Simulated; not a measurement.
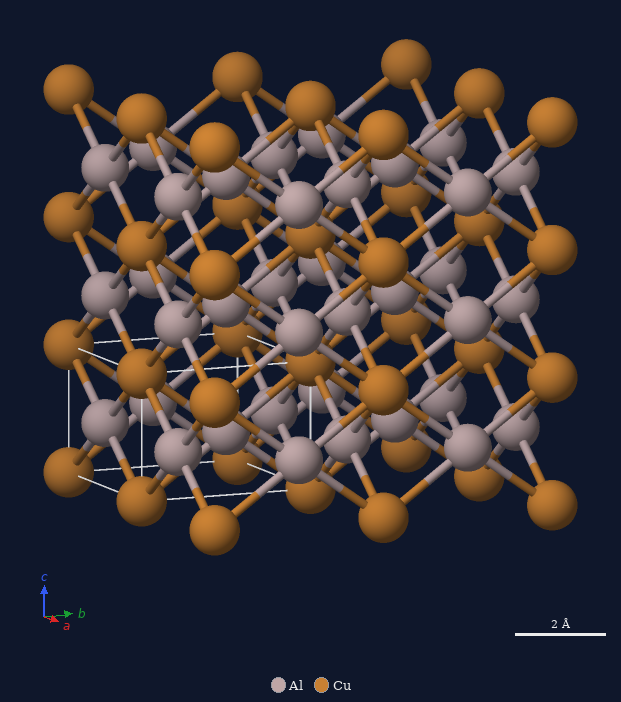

**Figure 1.** The starting structure (ball-and-stick view of the cell of the calculation, repeated 2 × 2 × 3, seen slightly off an axis). An atom can appear more than once, as a periodic image.

## Geometry relaxation, with input and output: Al2Cu

Al2Cu (3 atoms in the cell), computed with DFT PBEsol, scalar-relativistic, plane waves, PAW, no spin polarisation.

The structure derives from a Materials Project entry.

**Input**
```yaml
crystal:
  lattice:
    - [4.105182, 0.0, 0.0]
    - [0.0, 4.105182, 0.0]
    - [0.0, 0.0, 2.891313]
  atoms:
    - { symbol: Al, position: [0.5, 0.0, 0.5] }
    - { symbol: Al, position: [0.0, 0.5, 0.5] }
    - { symbol: Cu, position: [0.0, 0.0, 0.0] }
basis:
  ecutwfc: 420
kpoints:
  mp_grid: { grid: [10, 10, 14] }
hamiltonian:
  xc: pbesol
scf:
  occupations: { method: gaussian, width: 0.1 }
output:
  forces: true
  stress: true
  eigenvalues: true
relax:
  adjacent_minimum: "off"
  f_tol: 0.005
  max_steps: 80
  cell: { stress_tol: 0.05 }
```

Run as:
```bash
dft run input.yaml --threads 2 --pin off --max-ram 5120MiB --backend cpu --events-out ev --progress --plain --runs-dir out
```

**Log**
```
Engine: dft, x86_64-unknown-linux-gnu
Pseudopotentials: kind: paw
Pseudopotential: Al, paw, valence charge 3, recommended cutoff 420 eV (normal), Al.paw
Pseudopotential: Cu, paw, valence charge 19, recommended cutoff 420 eV (normal), Cu.paw
Functional definition: PBEsol
  exchange = pbesol_x
  correlation = pbesol_c
Crystal: 3 atoms, lattice volume = 48.726 Å³
Basis set: ecut = 420 eV, 945 PW (Γ), exchange–correlation on 60×60×40 points (8 copies of the dense FFT grid, shifted against one another)
Bands: 17, of which v1, the nominal top of the filled ones, is band 13 counted from 1 (12 counted from 0)
Symmetry: 16 space group operations
Space group: P4/mmm (ITA 123), of the structure as read, at distance tolerance 3.7e-5 Å
k-points: 168 of 1400
Non-local potential: Al, projectors of the file, l = 0: 2, l = 1: 2, l = 2: 1
Non-local potential: Cu, projectors of the file, l = 0: 3, l = 1: 2, l = 2: 3, l = 3: 1
PAW form: soft (Blöchl's): semilocal exchange-correlation on the pseudo side does not see the compensation charge
PAW frozen core: Al, regenerated for the run's functional, and the local potential with it (the file was generated under x = pbe(κ = 0.804, μ = 0.2195149727645171), c = pbe(β = 0.06672455060314922))
PAW frozen core: Cu, regenerated for the run's functional, and the local potential with it (the file was generated under x = pbe(κ = 0.804, μ = 0.2195149727645171), c = pbe(β = 0.06672455060314922))
PAW one-centre angular grid: Al, 110 points (default); XC on 64 Gauss nodes
PAW one-centre angular grid: Cu, 590 points (default); XC on 64 Gauss nodes
Initial density: superposition of atomic densities (neutral atoms: chi_scale 0, normalization atom), corrected by the library's trained network
Initial wavefunctions: pseudopotential atomic-orbital guess
Functional: x = pbesol(κ = 0.804, μ = 0.12345679012345678), c = pbesol(β = 0.046)
SCF iter   1: F=—  HF=-7637.956612 eV  |F-HF|=—  |Δ(HF+E_count)|=         —  Δρ=1.34e-2  dr2=5.34e-2  ethr=1.77e-3  ⟨swp⟩=5.2  Hψ=14480  notcnv=0
preconditioner: auto → Kerker (q_TF=auto, 2.441 Å⁻¹)  [metal: Δε(μ)=0.014 eV  Ē_g=8.011 eV  σ=0.100 eV  W_gap=0.08  n_scr=10 (ndim 8)  ℏωp=21.9 eV  f_vac=0.000  D(μ)=0.88/eV (n_scr^D=4)]
SCF iter   2: F=—  HF=-7637.947984 eV  |F-HF|=—  |Δ(HF+E_count)|=   8.63e-3  Δρ=1.17e-3  dr2=9.33e-4  ethr=2.14e-4  ⟨swp⟩=2.0  Hψ=5859  notcnv=0  defer=28
SCF iter   3: F=—  HF=-7637.947407 eV  |F-HF|=—  |Δ(HF+E_count)|=   5.77e-4  Δρ=1.49e-3  dr2=1.19e-3  ethr=3.73e-6  ⟨swp⟩=2.3  Hψ=4456  notcnv=0  defer=28
SCF iter   4: F=—  HF=-7637.947186 eV  |F-HF|=—  |Δ(HF+E_count)|=   2.21e-4  Δρ=5.99e-4  dr2=2.34e-4  ethr=3.73e-6  ⟨swp⟩=1.5  Hψ=3324  notcnv=0  defer=28
SCF iter   5: F=—  HF=-7637.947152 eV  |F-HF|=—  |Δ(HF+E_count)|=   3.38e-5  Δρ=1.55e-4  dr2=1.87e-5  ethr=9.38e-7  ⟨swp⟩=1.3  Hψ=2919  notcnv=0  defer=28
SCF iter   6: F=—  HF=-7637.947173 eV  |F-HF|=—  |Δ(HF+E_count)|=   2.10e-5  Δρ=2.85e-5  dr2=6.98e-7  ethr=7.48e-8  ⟨swp⟩=2.5  Hψ=4009  notcnv=0  defer=28
SCF iter   7: F=-7637.947173 eV  HF=-7637.947173 eV  |F-HF|=7.09e-9  |Δ(HF+E_count)|=   1.59e-7  Δρ=5.09e-6  dr2=1.70e-8  ethr=4.00e-10  ⟨swp⟩=5.8  Hψ=12585  notcnv=0
SCF 1 converged in 7 iterations: F = -7637.947173 eV  dr2 = 1.70e-8
  greatest PAW one-centre occupation: 1.000 electrons in one spin orbital (limit 2), on the Cu atom at site 2 (counted from 0), in its partial waves of l = 0
relax step   1: F+E_penalty+E_count = -7637.94717312 eV  Δ(F+E_penalty+E_count) = +0.000e0 eV  max|allowed force component| = 4.109e-33 eV/Å  Δτ_max = 0.0000 Å  P = -2.401 GPa  Ω = 48.726 Å³  (7 SCF iters, dr2 threshold 1.00e-7 eV, accepted)
Crystal: 3 atoms, lattice volume = 47.866 Å³
Basis set: ecut = 420 eV, 929 PW (Γ), exchange–correlation on 60×60×40 points (8 copies of the dense FFT grid, shifted against one another)
Initial density: handed on by an earlier stage of this run
Initial wavefunctions: those handed on with the density
iter 1 solved again at ethr=5.85e-5 eV; its pass at ethr=3.10e-3 eV (dr2=1.46e-2 eV) is discarded
SCF iter   1: F=—  HF=-7637.959475 eV  |F-HF|=—  |Δ(HF+E_count)|=         —  Δρ=6.35e-3  dr2=1.46e-2  ethr=5.85e-5  ⟨swp⟩=1.0  Hψ=16194  notcnv=0
preconditioner: auto → Kerker (q_TF=auto, 2.448 Å⁻¹)  [metal: Δε(μ)=0.023 eV  Ē_g=8.162 eV  σ=0.100 eV  W_gap=0.13  n_scr=10 (ndim 8)  ℏωp=22.1 eV  f_vac=0.000  D(μ)=0.92/eV (n_scr^D=4)]
SCF iter   2: F=—  HF=-7637.957331 eV  |F-HF|=—  |Δ(HF+E_count)|=   2.14e-3  Δρ=9.27e-4  dr2=4.52e-4  ethr=5.84e-5  ⟨swp⟩=2.2  Hψ=3752  notcnv=0
SCF iter   3: F=—  HF=-7637.957021 eV  |F-HF|=—  |Δ(HF+E_count)|=   3.11e-4  Δρ=8.48e-4  dr2=3.98e-4  ethr=1.81e-6  ⟨swp⟩=2.2  Hψ=4353  notcnv=0
SCF iter   4: F=—  HF=-7637.956948 eV  |F-HF|=—  |Δ(HF+E_count)|=   7.28e-5  Δρ=1.98e-4  dr2=1.14e-5  ethr=1.59e-6  ⟨swp⟩=2.2  Hψ=3784  notcnv=0
SCF iter   5: F=—  HF=-7637.956995 eV  |F-HF|=—  |Δ(HF+E_count)|=   4.74e-5  Δρ=3.39e-5  dr2=7.70e-7  ethr=4.57e-8  ⟨swp⟩=2.1  Hψ=4638  notcnv=0
SCF iter   6: F=-7637.956995 eV  HF=-7637.956995 eV  |F-HF|=4.26e-8  |Δ(HF+E_count)|=   6.44e-8  Δρ=9.42e-6  dr2=9.44e-8  ethr=1.20e-9  ⟨swp⟩=4.4  Hψ=9946  notcnv=0
SCF 2 converged in 6 iterations: F = -7637.956995 eV  dr2 = 9.44e-8
relax step   2: F+E_penalty+E_count = -7637.95699529 eV  Δ(F+E_penalty+E_count) = -9.822e-3 eV  max|allowed force component| = 4.142e-30 eV/Å  Δτ_max = 0.0000 Å  P = -0.757 GPa  Ω = 47.866 Å³  energy of the carried Pulay correction = +3.282e-4 eV  (6 SCF iters, dr2 threshold 3.00e-7 eV, accepted)
Crystal: 3 atoms, lattice volume = 47.479 Å³
iter 1 solved again at ethr=1.23e-5 eV; its pass at ethr=3.10e-3 eV (dr2=3.07e-3 eV) is discarded
SCF iter   1: F=—  HF=-7637.958619 eV  |F-HF|=—  |Δ(HF+E_count)|=         —  Δρ=2.89e-3  dr2=3.02e-3  ethr=1.23e-5  ⟨swp⟩=1.0  Hψ=13647  notcnv=0
preconditioner: auto → Kerker (q_TF=auto, 2.452 Å⁻¹)  [metal: Δε(μ)=0.031 eV  Ē_g=8.243 eV  σ=0.100 eV  W_gap=0.17  n_scr=10 (ndim 8)  ℏωp=22.2 eV  f_vac=0.000  D(μ)=0.92/eV (n_scr^D=4)]
SCF iter   2: F=—  HF=-7637.958174 eV  |F-HF|=—  |Δ(HF+E_count)|=   4.46e-4  Δρ=4.37e-4  dr2=9.93e-5  ethr=1.21e-5  ⟨swp⟩=2.2  Hψ=3709  notcnv=0
SCF iter   3: F=—  HF=-7637.958145 eV  |F-HF|=—  |Δ(HF+E_count)|=   2.87e-5  Δρ=3.93e-4  dr2=8.49e-5  ethr=3.97e-7  ⟨swp⟩=2.2  Hψ=4361  notcnv=0
SCF iter   4: F=—  HF=-7637.958130 eV  |F-HF|=—  |Δ(HF+E_count)|=   1.52e-5  Δρ=9.88e-5  dr2=2.86e-6  ethr=3.39e-7  ⟨swp⟩=2.2  Hψ=3808  notcnv=0
iter 5 did not close the SCF: its close was put off for the readings that it lacked (scf_convergence_deferred on its scf_iter line)
SCF iter   5: F=-7637.958132 eV  HF=-7637.958132 eV  |F-HF|=9.65e-8  |Δ(HF+E_count)|=   2.03e-6  Δρ=1.56e-5  dr2=2.01e-7  ethr=1.14e-8  ⟨swp⟩=2.0  Hψ=4341  notcnv=0
SCF iter   6: F=-7637.958132 eV  HF=-7637.958132 eV  |F-HF|=1.49e-8  |Δ(HF+E_count)|=   2.00e-8  Δρ=4.68e-6  dr2=2.56e-8  ethr=8.05e-10  ⟨swp⟩=2.5  Hψ=9426  notcnv=0
SCF 3 converged in 6 iterations: F = -7637.958132 eV  dr2 = 2.56e-8
relax step   3: F+E_penalty+E_count = -7637.95813197 eV  Δ(F+E_penalty+E_count) = -1.137e-3 eV  max|allowed force component| = 1.594e-30 eV/Å  Δτ_max = 0.0000 Å  P = +0.046 GPa  Ω = 47.479 Å³  energy of the carried Pulay correction = +4.779e-4 eV  (6 SCF iters, dr2 threshold 3.00e-7 eV, accepted)
Initial wavefunctions: pseudopotential atomic-orbital guess (no wavefunctions were taken with the density)
iter 1 solved again at ethr=4.03e-8 eV; its pass at ethr=3.10e-3 eV (dr2=1.01e-5 eV) is discarded
SCF iter   1: F=—  HF=-7637.957655 eV  |F-HF|=—  |Δ(HF+E_count)|=         —  Δρ=3.45e-5  dr2=8.82e-8  ethr=4.03e-8  ⟨swp⟩=3.1  Hψ=22023  notcnv=0
preconditioner: auto → Kerker (q_TF=auto, 2.452 Å⁻¹)  [metal: Δε(μ)=0.033 eV  Ē_g=8.266 eV  σ=0.100 eV  W_gap=0.18  n_scr=10 (ndim 8)  ℏωp=22.2 eV  f_vac=0.000  D(μ)=0.91/eV (n_scr^D=4)]
SCF iter   2: F=—  HF=-7637.957695 eV  |F-HF|=—  |Δ(HF+E_count)|=   4.02e-5  Δρ=1.94e-5  dr2=7.11e-8  ethr=3.53e-10  ⟨swp⟩=2.3  Hψ=4790  notcnv=0
SCF iter   3: F=—  HF=-7637.957695 eV  |F-HF|=—  |Δ(HF+E_count)|=   1.82e-8  Δρ=7.24e-6  dr2=8.88e-9  ethr=2.84e-10  ⟨swp⟩=1.6  Hψ=3432  notcnv=0
SCF iter   4: F=—  HF=-7637.957695 eV  |F-HF|=—  |Δ(HF+E_count)|=  2.91e-10  Δρ=9.32e-7  dr2=8.27e-10  ethr=3.55e-11  ⟨swp⟩=2.2  Hψ=4232  notcnv=0
SCF iter   5: F=—  HF=-7637.957695 eV  |F-HF|=—  |Δ(HF+E_count)|=  6.37e-11  Δρ=7.00e-7  dr2=3.20e-10  ethr=3.31e-12  ⟨swp⟩=2.5  Hψ=4878  notcnv=0
SCF iter   6: F=—  HF=-7637.957695 eV  |F-HF|=—  |Δ(HF+E_count)|=  3.00e-11  Δρ=2.36e-7  dr2=3.52e-11  ethr=1.28e-12  ⟨swp⟩=1.2  Hψ=2905  notcnv=0
SCF iter   7: F=-7637.957695 eV  HF=-7637.957695 eV  |F-HF|=6.37e-12  |Δ(HF+E_count)|=  1.46e-11  Δρ=3.48e-8  dr2=7.77e-13  ethr=1.00e-12  ⟨swp⟩=5.1  Hψ=11032  notcnv=0
SCF 4 converged in 7 iterations: F = -7637.957695 eV  dr2 = 7.77e-13
relax step   4: F+E_penalty+E_count = -7637.95769505 eV  Δ(F+E_penalty+E_count) = +4.369e-4 eV  max|allowed force component| = 2.958e-31 eV/Å  Δτ_max = 0.0000 Å  P = +0.038 GPa  Ω = 47.479 Å³  stress off target by 3.99e-2 GPa  SCF on the basis re-selected at this cell (its energy is not comparable with the rows above)  (7 SCF iters)
```

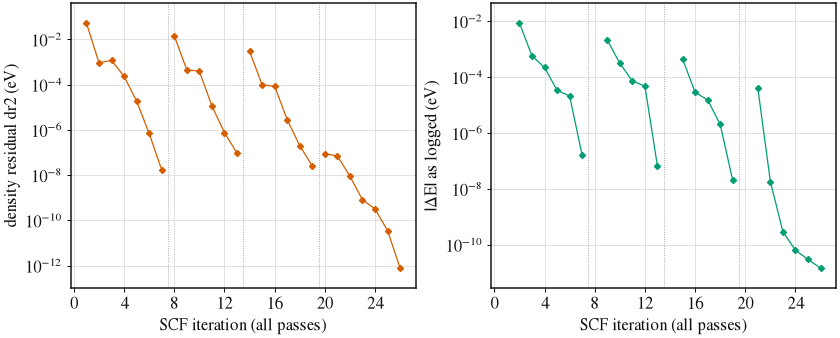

**Figure 2.** Convergence of the self-consistent field: density residual dr2 and size of the energy change against the SCF iteration. The dotted lines part the SCF passes of the relaxation: geometry steps, rejected trials and re-solves on a re-selected basis. The passes take 7, 6, 6 and 7 iterations.

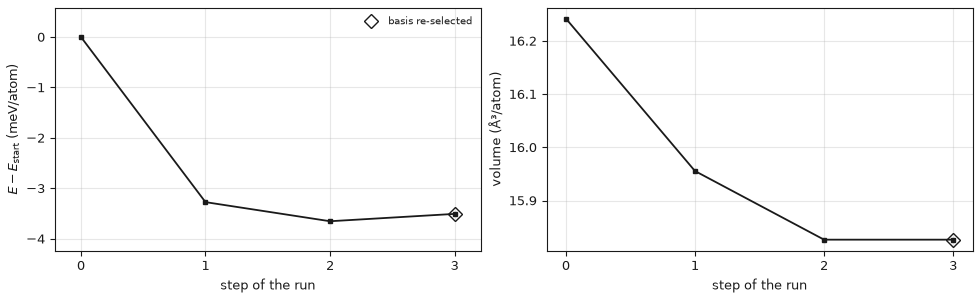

**Figure 3.** Progress of the relaxation, step by step (the first geometry is step 0 here and step 1 in the log).

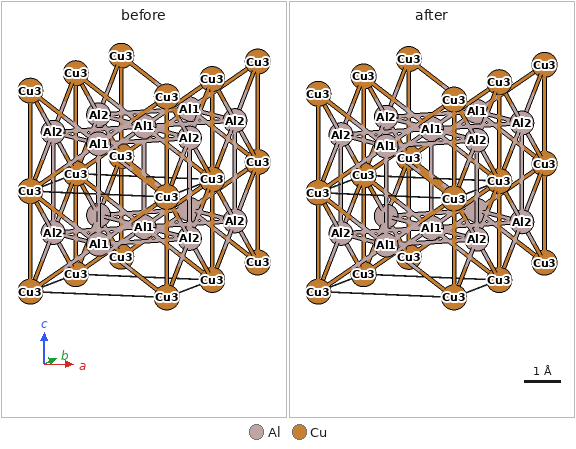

**Figure 4.** Before (left) and after (right) the relaxation, at one scale (ball-and-stick view of the cell of the calculation, repeated 1 × 2 × 2, seen slightly off an axis). The energy falls by 3.7 meV per atom in 2 geometry steps. All forces vanish by symmetry, so only the cell relaxes. The pressure goes from −2.40 to 0.04 GPa. The atoms keep their places relative to the cell (all moves are under 0.005 Å). The drawn cell changes as follows: a = b 4.105 → 4.084 Å (−0.5 %), c 2.891 → 2.846 Å (−1.6 %); the volume changes by −2.6 %. Among the contacts that change: Al1–Al1 2.891 → 2.846 Å, Cu3–Cu3 2.891 → 2.846 Å, Al1–Cu3 2.511 → 2.489 Å, Al1–Al2 2.903 → 2.888 Å. The space group stays P4/mmm (No. 123). A last SCF at the same geometry on a re-selected plane-wave basis shifts the energy by +0.1 meV per atom. (Atoms are counted from 1 in the order of the input.)

```
basis re-selected at this cell: Δ(F+E_penalty+E_count) = +4.369e-4 eV, ΔP = -0.008 GPa vs the last step (what re-selecting the basis moved, of the pressure what is left beyond the Pulay correction that the steps carried, after the strain that the cell walked since its last selection, with what the two solves' SCF thresholds leave and, on support functions, any second-order correction that the steps lacked; it is no measure of the basis error at this ecutwfc). This SCF's stress stands 3.99e-2 GPa from its target on what of the cell is left free (relax.cell.stress_tol is 5.00e-2 GPa) and its largest allowed force component is 2.96e-31 eV/Å (relax.f_tol is 5.00e-3 eV/Å): within both
SCF converged after 7 iterations
Free energy (F): -7637.957695 eV
Harris-Foulkes:  -7637.957695 eV  (|F-HF|=6.37e-12)
Internal energy: -7637.953128 eV  (E = F + TS)
E sigma→0 (E₀):  -7637.955411 eV
Entropy (-TS):   -0.004567 eV (-1.522 meV/atom)
Fermi energy:    9.559125 eV
--- Per-component energies (eV) ---
  E_band       = -492.726495
  E_kinetic    = 346.504841
  E_local      = -6156.454843  (includes V_loc(G=0)·N_el)
  E_nonlocal   = 406.842809
  E_hartree    = 2766.988185
  E_xc         = -168.732728
  E_vxc        = -174.956389  (∫ρ·V_xc dr)
  E_paw        = -2531.386214  (= ΣΔE_a)
  E_vpaw       = -448.639469  (= ΣTr[D̂ρ^β])
  E_aug_tail   = 0.000237  (compensation charges beyond the density's cutoff)
  E_ewald      = -2301.959896
  E_core_change = 0.244480  (= ΣΔE_core)
  E_smearing   = -0.004567  (= −TS)
  E_closure    = 0.000000  (closes the sum)
  Σ components = -7637.957695   (vs F -7637.957695, Δ=0.00e0)
--- Forces (eV/Å), atoms counted from 1 ---
  atom   1  Al     0.00000000     0.00000000     0.00000000
  atom   2  Al     0.00000000     0.00000000     0.00000000
  atom   3  Cu     0.00000000    -0.00000000     0.00000000
  max |Σ_I F_I| component: 2.96e-31 eV/Å
--- Stress (GPa, compression-positive) ---
        0.039854       0.000000       0.000000
        0.000000       0.039854       0.000000
        0.000000       0.000000       0.033164
  P = ⅓ Tr σ = 0.0376 GPa (0.376 kbar)
--- Band table (eV; the first three rows and the last of 168) ---
  k-point 0: bands = ["-104.2351", "-61.7499", "-61.7499", "-61.7248", "-1.1468", "4.0408", "4.5575", "5.2581", "5.4838", "5.4838", "7.0845", "7.0845", "9.5130", "10.3779", "15.7251", "15.7251", "15.8701"]
  k-point 1: bands = ["-104.2350", "-61.7498", "-61.7498", "-61.7256", "-1.0511", "4.0738", "4.5956", "5.2679", "5.3817", "5.3817", "7.2630", "7.2630", "9.5651", "10.4361", "14.3175", "15.8109", "15.8109"]
  k-point 2: bands = ["-104.2349", "-61.7496", "-61.7496", "-61.7277", "-0.7653", "4.1669", "4.6990", "5.1609", "5.1609", "5.2952", "7.7155", "7.7155", "9.7249", "10.6055", "12.3936", "16.0594", "16.0594"]
  k-point 167: bands = ["-104.2342", "-61.7487", "-61.7487", "-61.7403", "3.9152", "3.9152", "5.2022", "5.2587", "5.6071", "6.0279", "7.2394", "7.2394", "8.7001", "8.7192", "9.6378", "9.6378", "11.9303"]
--- Relaxed structure (3 steps of the walk, 3 accepted, 1 SCFs on fresh bases) ---
  F+E_penalty+E_count = -7637.95769505 eV   max|allowed force component| = 2.958e-31 eV/Å   (the final SCF, on the basis selected at the relaxed cell)
  cell:  # Å, volume = 47.4792 Å³
    - [4.084172195764302, 2.1646428670819235e-34, 0.0]
    - [2.1646428670819235e-34, 4.084172195764302, 0.0]
    - [0.0, 0.0, 2.846394755861536]
  atoms:
    - { symbol: Al, position: [0.5, -2.7011786670498356e-37, 0.5] }
    - { symbol: Al, position: [1.6646132845706314e-36, 0.5, 0.5] }
    - { symbol: Cu, position: [-6.9486150869691466e-37, 1.4078581391867433e-37, 0.0] }
```

**Trajectory as extended XYZ (Å, eV, eV/Å), 4 frames, from step=1 to step=4**
```
3
Lattice="4.1052 0.0000 0.0000 0.0000 4.1052 0.0000 0.0000 0.0000 2.8913" Properties=species:S:1:pos:R:3:forces:R:3 step=1 energy=-7637.94717 pressure_GPa=-2.40
Al    2.0526    0.0000    1.4457    0.0000   0.0000   0.0000
Al    0.0000    2.0526    1.4457    0.0000   0.0000   0.0000
Cu    0.0000    0.0000    0.0000    0.0000   0.0000   0.0000
3
Lattice="4.0904 0.0000 0.0000 0.0000 4.0904 0.0000 0.0000 0.0000 2.8609" Properties=species:S:1:pos:R:3:forces:R:3 step=2 energy=-7637.95699 pressure_GPa=-0.76
Al    2.0452    0.0000    1.4304    0.0000   0.0000   0.0000
Al    0.0000    2.0452    1.4304    0.0000   0.0000   0.0000
Cu    0.0000    0.0000    0.0000    0.0000   0.0000   0.0000
3
Lattice="4.0842 0.0000 0.0000 0.0000 4.0842 0.0000 0.0000 0.0000 2.8464" Properties=species:S:1:pos:R:3:forces:R:3 step=3 energy=-7637.95813 pressure_GPa=0.05
Al    2.0421    0.0000    1.4232    0.0000   0.0000   0.0000
Al    0.0000    2.0421    1.4232    0.0000   0.0000   0.0000
Cu    0.0000    0.0000    0.0000    0.0000   0.0000   0.0000
3
Lattice="4.0842 0.0000 0.0000 0.0000 4.0842 0.0000 0.0000 0.0000 2.8464" Properties=species:S:1:pos:R:3:forces:R:3 step=4 energy=-7637.95770 pressure_GPa=0.04
Al    2.0421    0.0000    1.4232    0.0000   0.0000   0.0000
Al    0.0000    2.0421    1.4232    0.0000   0.0000   0.0000
Cu    0.0000    0.0000    0.0000    0.0000   0.0000   0.0000
```

**Key numbers**

| quantity | value |
| --- | --- |
| outcome | converged |
| space group (tolerance 0.01 Å) | P4/mmm (123) |
| electrons treated | 25 |
| free energy | −7637.9577 eV |
| Fermi energy | 9.559 eV |
| gap on the k-point mesh | none (metallic) |
| pressure | 0.04 GPa |
| final volume | 47.48 Å³ |
| largest force (length of the vector) at the end | under 0.001 eV/Å |
| final cell | a = 4.084 Å, b = 4.084 Å, c = 2.846 Å, α = 90.00°, β = 90.00°, γ = 90.00° |
| hardware | 2 threads of Intel Xeon @ 2.70GHz, 189 GiB of memory available, shared host |
| wall time | 18 s (CPU time 34 s) |
| peak memory | 0.46 GiB |
